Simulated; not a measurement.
Start from this file.

```
Pb In O
1.0
    -5.48700   -3.16792    4.83667
     5.48700   -3.16792    4.83667
     0.00000    6.33584    4.83667
Pb In O
1 15 24
Direct
  0.35731 0.35731 0.35731
  0.85731 0.85731 0.35731
  0.85731 0.35731 0.85731
  0.35731 0.85731 0.85731
  0.14269 0.14269 0.14269
  0.64269 0.64269 0.14269
  0.64269 0.14269 0.64269
  0.14269 0.64269 0.64269
  0.64269 0.64269 0.64269
  0.14269 0.14269 0.64269
  0.14269 0.64269 0.14269
  0.64269 0.14269 0.14269
  0.85731 0.85731 0.85731
  0.35731 0.35731 0.85731
  0.35731 0.85731 0.35731
  0.85731 0.35731 0.35731
  0.60100 0.39900 0.75000
  0.10100 0.89900 0.75000
  0.10100 0.39900 0.25000
  0.60100 0.89900 0.25000
  0.75000 0.60100 0.39900
  0.25000 0.10100 0.39900
  0.25000 0.60100 0.89900
  0.75000 0.10100 0.89900
  0.39900 0.75000 0.60100
  0.89900 0.25000 0.60100
  0.89900 0.75000 0.10100
  0.39900 0.25000 0.10100
  0.39900 0.60100 0.25000
  0.89900 0.10100 0.25000
  0.89900 0.60100 0.75000
  0.39900 0.10100 0.75000
  0.25000 0.39900 0.60100
  0.75000 0.89900 0.60100
  0.75000 0.39900 0.10100
  0.25000 0.89900 0.10100
  0.60100 0.25000 0.39900
  0.10100 0.75000 0.39900
  0.10100 0.25000 0.89900
  0.60100 0.75000 0.89900
```

Q: What crystal do these data define?

A: The material is In₁₅PbO₂₄. Its lattice is rhombohedral (trigonal R), its space group R3 (No. 146). Cell content: 15 In, 1 Pb, 24 O, that is 1 formula unit. The Pb atoms are each bonded to six O in a distorted octahedral arrangement at 2.12 to 2.26 Å. Each In atom has six O in a distorted octahedral arrangement at 2.12 to 2.26 Å around it. Some metal-metal contacts may not be counted. Coordination numbers (contacts within bonding distance): O 4. Some metal-metal contacts may not be counted. The bonds build a three-dimensional framework.

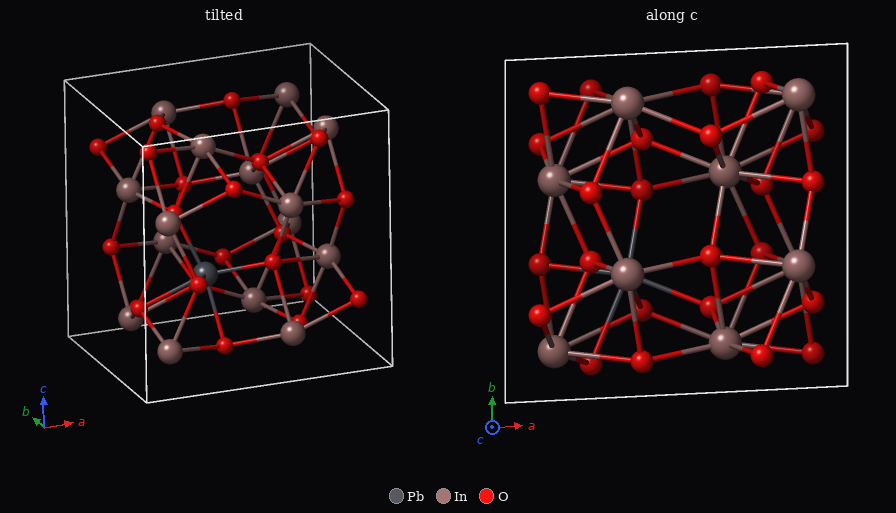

Structure drawing (ball-and-stick), viewed slightly off an axis and along the c axis. Lines trace the edges of the simulation cell. Colours: indium brown, lead dark grey, oxygen red.

Starting structure: a structure as deposited in the Crystallography Open Database, repeated into a supercell with a point defect put in. Earlier steps of the study may have refined or changed the cell and positions. A calculation with the program used it as input.

At this level of theory the cell isn't at rest (compressed, at 13 GPa and force components up to 1.7 eV/Å), so its distances can differ from those at equilibrium, the more so the softer the solid.

The run behind this (40 atoms in its input) needed 3.1 min of wall time on one thread of Arm Neoverse V1. The command was `dft run input.yaml --threads 1 --pin off --max-ram 3072MiB --backend cpu --events-out ev --progress --plain --runs-dir out`. The host was shared with other jobs. The program was a development build.
